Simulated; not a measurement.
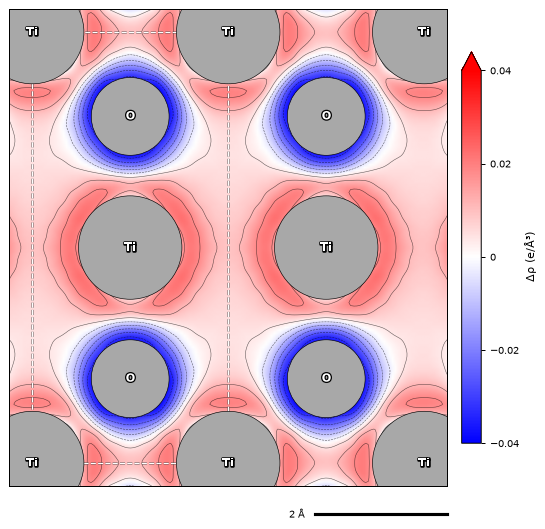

TiO2. Difference of the valence pseudo-densities of two functionals at the same geometry, on the (110) plane of the calculation cell: one of LDA and r2SCAN less the other.

Space group P4₂/mnm; a cell that goes back to a database of computed crystals (as listed there, or changed since), not necessarily the ambient phase.

Both computed with an electronic-structure code (plane waves, PAW), on the same k-point mesh. Grey discs cover the atomic cores.

Which was subtracted from which, and what does the map show?

Answer. It is LDA less r2SCAN. Against r2SCAN, LDA gives more density around Ti (+0.010 e/Å³ on average at 1.1 Å from the nucleus), less density around O (−0.023 e/Å³ on average at 0.7 Å from the nucleus) and a change of +0.007 e/Å³ at the midpoint of Ti–O.

Time and hardware: of two timed runs behind this (inputs of 6 atoms), the shorter took 8.2 s of wall time and the longer 14 s, on 2 threads of Intel Xeon Platinum 8488C (Sapphire Rapids). The hosts were shared, so the times are rough. The program was a development build.
